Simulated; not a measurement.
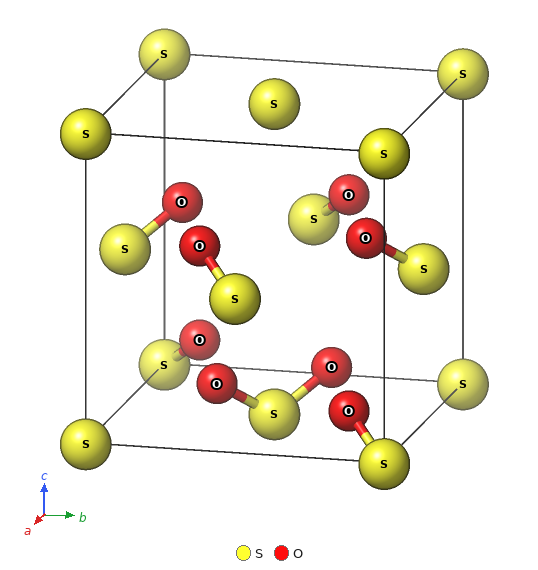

We look at a ball-and-stick model of the crystal slightly off an axis. The parallelepiped is the conventional unit cell.

Lattice parameters: a = 6.04 Å, b = 5.86 Å, c = 6.11 Å, α = 90.00°, β = 90.00°, γ = 90.00°.

Question: Count the atoms and give the formula.

Answer: SO$_{2}$. The cell holds 4 S, 8 O, counting shared atoms by their share.

Question: Which space group does it belong to?

Answer: Aea2 (No. 41), with S on 4a and O on 8b.

Question: Which atoms are bonded to O?

Answer: One S at about 1.5 Å.

Question: What kind of network do the bonds form?

Answer: The bonds build separate SO2 groups.

Its origin is a structure based on an entry of the Crystallography Open Database. It was relaxed at fixed volume with DFT PBE+D3(BJ), scalar-relativistic, plane waves, PAW.

Time and hardware: the PBE+D3(BJ) fixed-volume relaxation behind this (6 atoms in its input) needed 66 s (wall time) on one thread of Arm Neoverse V2. The host was shared, so the time is rough. The program was a development build.
